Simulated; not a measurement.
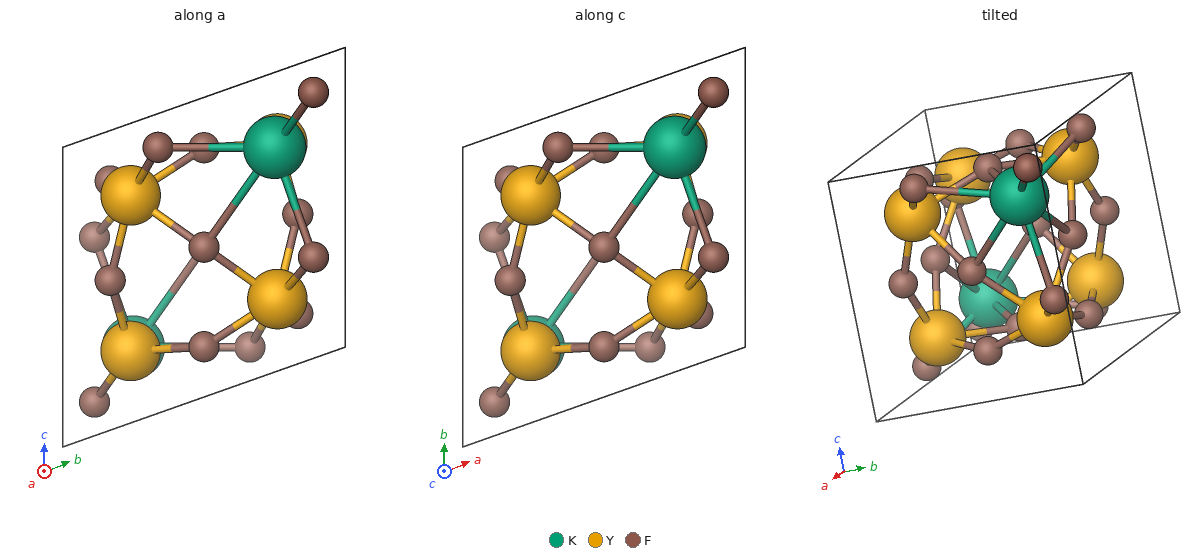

Ball-and-stick drawing of the structure, looking along the a axis, along the c axis and slightly off an axis. The lines enclose the unit cell; boundary atoms appear with their images.

The box has a = 8.163 Å, b = 8.163 Å, c = 8.163 Å, α = 60.00°, β = 60.00°, γ = 60.00°.

Treated as bonds: F–K up to 3.38 Å, F–Y up to 2.77 Å (cut-off distances).

The composition is KY$_{3}$F$_{10}$.

### Which of the Bravais lattices applies?

Face-centred cubic.

### Does the bonding give isolated units, chains, sheets or a framework?

The bonds build a three-dimensional framework.

Provenance: a measured structure from the Crystallography Open Database. The atoms were relaxed in a fixed cell with the program, DFT, PBE, plane-wave PAW, scalar-relativistic.

The run behind this (28 atoms in its input) took 51 s of wall time on one thread of Arm Neoverse V1. The host was shared with other jobs. The program was a development build.
